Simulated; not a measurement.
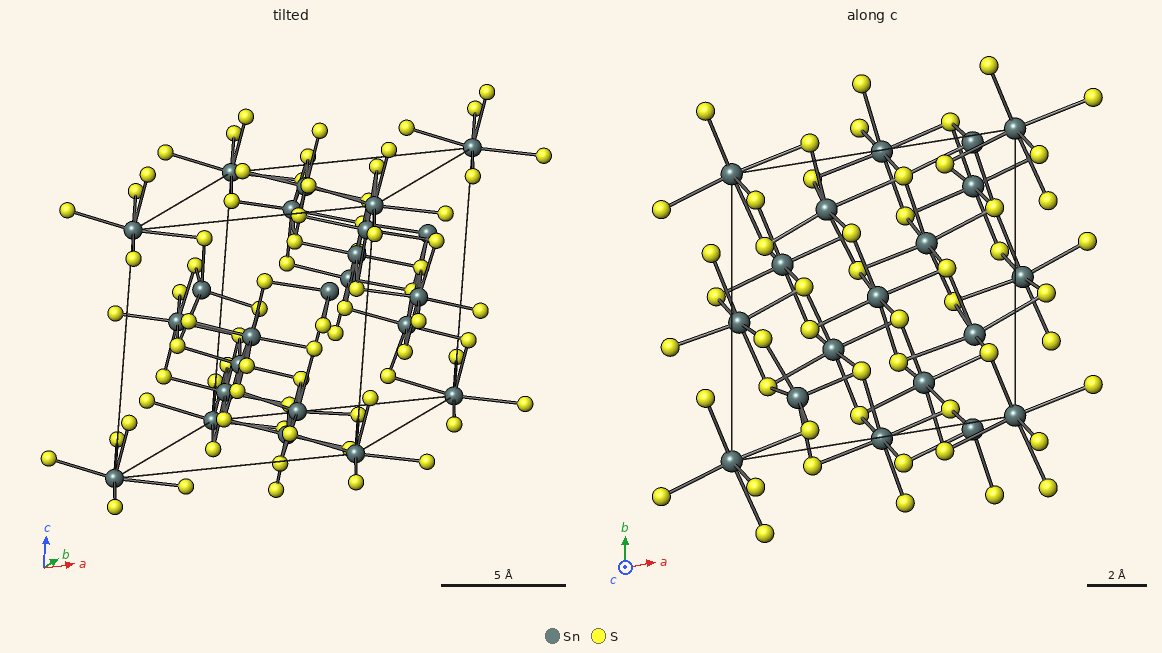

Crystal structure, ball-and-stick style, seen slightly off an axis and along the c axis. The box is the simulation cell; atoms on or close to its faces, edges and corners are drawn wherever they repeat. Some atoms of the next cells are drawn as well. Cell: a = 10.073 Å, b = 10.073 Å, c = 10.073 Å, α = 79.10°, β = 79.10°, γ = 79.10°.

It has the composition Sn$_{13}$S$_{23}$. No symmetry beyond translations is left (P1). One cell contains 13 Sn, 23 S, 36 atoms in all. The contacts within bonding distance build Sn13S23 layers parallel to (111).

The model was built from a structure listed in the Materials Project, repeated into a supercell with a point defect put in. The atoms were relaxed in a fixed cell with the program, DFT PBE, scalar-relativistic, plane waves, PAW.

Run time: the PBE relaxation behind this (36 atoms in its input) needed 22 min (wall time) on 4 threads of Arm Neoverse V1, with a peak memory of 3.5 GiB. The host was shared, and the program was a development build.
